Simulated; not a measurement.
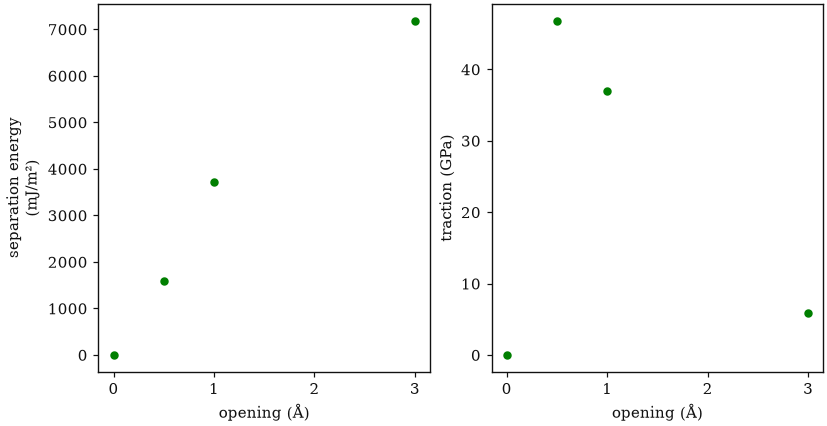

Computed with an electronic-structure code: rigid opening of a crystal across a plane by lengthening cell vector c along the normal, one cut a cell, unrelaxed, by plane-wave density functional theory with PAW datasets, free energies less that of the undisturbed cell; scalar-relativistic. Level: PBEsol, no spin polarisation.

```json
{"setting": "wave cutoff", "value": "420 eV"}
{"setting": "k mesh", "value": "11×16×4"}
{"setting": "occupations", "value": "Gaussian"}
{"setting": "smearing width", "value": "0.15 eV"}
{"setting": "k shift", "value": "(0, 0, 0) (mesh steps)"}
{"setting": "start", "value": "relaxed"}
{"setting": "height of the cut", "value": "0 (fraction of cell vector c)"}
```

The given structure:
```xyz
12
Lattice="-1.6012 1.6012 -3.9079 -3.2025 0.0000 0.0000 -1.6012 11.2087 3.9079" Properties=species:S:1:pos:R:3 pbc="T T T"
Si   -2.8691   10.4763    1.8007
Si   -1.2679    2.4701   -2.1071
Si   -4.4704    5.6726   -2.1071
Si   -2.8691    7.2738    1.8007
Si   -4.4704   12.0776    0.4799
Si   -1.2679    2.4701    0.4799
Si   -4.4704    5.6726    0.4799
Si   -4.4704    8.8751    0.4799
W    -1.2679    8.8751    3.0942
W    -2.8691    0.8688   -0.8136
W    -2.8691    4.0713   -0.8136
W    -2.8691    7.2738   -0.8136
```

Figure. Separation energy and traction against opening for Si₂W, space group I4/mmm (No. 139).

The separation energy rises from 0.0 mJ/m² at opening 0.0 Å to 7177.6 mJ/m² at 3.0 Å. The traction goes from 0.01 GPa at opening 0.0 Å to 5.91 GPa at 3.0 Å, not monotonically, with a high of 46.76 GPa at 0.5 Å.

Run times: 4 of the runs behind this (PBEsol single point; inputs of 12 atoms) took 86 s to 3.2 min of wall time each, on 2 threads of Arm Neoverse V2. Launch command: `dft run input.yaml --threads 2 --pin off --max-ram 5120MiB --backend cpu --events-out ev --progress --plain --runs-dir out`. The hosts were shared, and the program was a development build.
